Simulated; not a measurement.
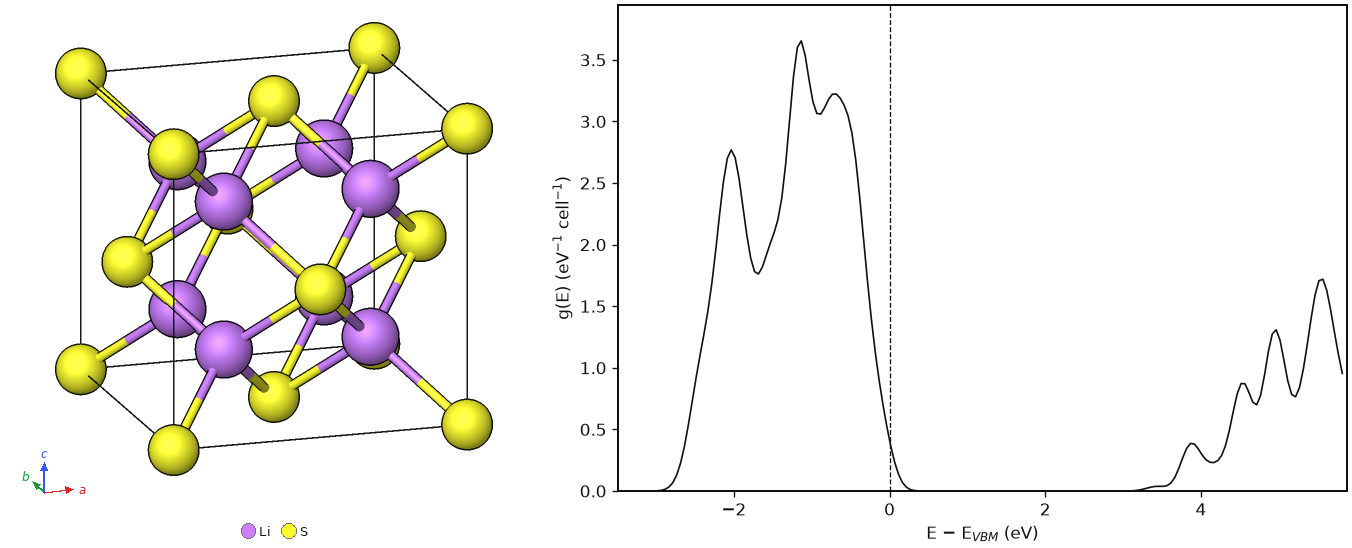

Write a caption that states what the plot shows.

Density of states of Li₂S, space group Fm-3m, 3 atoms in the cell, hydrostatic strain +2.6%, beside the structure. Computed with an electronic-structure code: DFT, PBE, plane waves, PAW, no spin polarisation, 8×8×8 k mesh, Fermi-Dirac smearing of 0.02 eV. Energies are counted from the top of the valence band. The curve is built from the levels of the k mesh with Gaussians 0.3 eV wide, which also blur the band edges.

There is a gap; over the k points computed it is 3.43 eV (indirect; the smallest direct gap is 3.90 eV). The upper group of valence states starts about 2.6 eV under the valence-band top, with a gap beneath it; it holds about 6 electrons a cell.

Timing: the PBE single point behind this (3 atoms in its input) took 0.8 s of wall time on 4 threads of Arm Neoverse N1, with a peak memory of 0.3 GiB. The host was shared, and the program was a development build.
